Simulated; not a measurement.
The structure in question:

```
Cu O
1.0
     4.06671    0.00000    0.00000
     0.00000    4.06671    0.00000
     0.00000    0.00000    7.33959
Cu O
6 4
Cartesian
  2.0334 0.0000 1.8349
  0.0000 2.0334 1.8349
  0.0000 0.0000 0.0000
  0.0000 2.0334 5.5047
  2.0334 0.0000 5.5047
  2.0334 2.0334 3.6698
  2.0334 0.0000 0.0000
  0.0000 2.0334 0.0000
  0.0000 2.0334 3.6698
  2.0334 0.0000 3.6698
```

Describe what this structure looks like.

It has the composition Cu$_{3}$O$_{2}$. Its lattice is body-centred tetragonal, its space group I4/mmm (No. 139). Atoms per cell: 10 (6 Cu, 4 O). O is linked to four Cu in a distorted square planar arrangement at 1.83 to 2.03 Å. Cu takes two kinds of site: 4d with two O in a linear arrangement at 1.83 Å; 2a with four O in a square planar arrangement at 2.03 Å. Some metal-metal contacts may not be counted. The bonds build a three-dimensional framework.

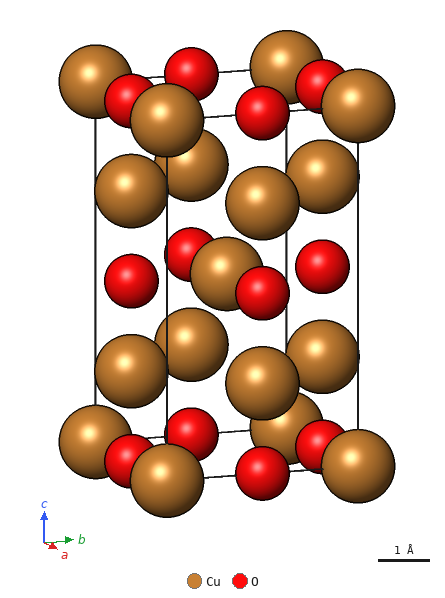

Drawn in the spheres-only manner and seen slightly off an axis. The wireframe shows the conventional unit cell. Colours: copper orange, oxygen red.

Its origin is a structure listed in the Materials Project. The structure drawn was relaxed with the program, DFT PBE, scalar-relativistic, plane waves, PAW.

Timing: the PBE cell relaxation behind this (5 atoms in its input) took 2.3 min of wall time on one thread of Arm Neoverse V2, with a peak memory of 0.56 GiB. The command was `dft run input.yaml --threads 1 --pin off --max-ram 2560MiB --backend cpu --events-out ev --progress --plain --runs-dir out`. The host was shared, and the program was a development build.
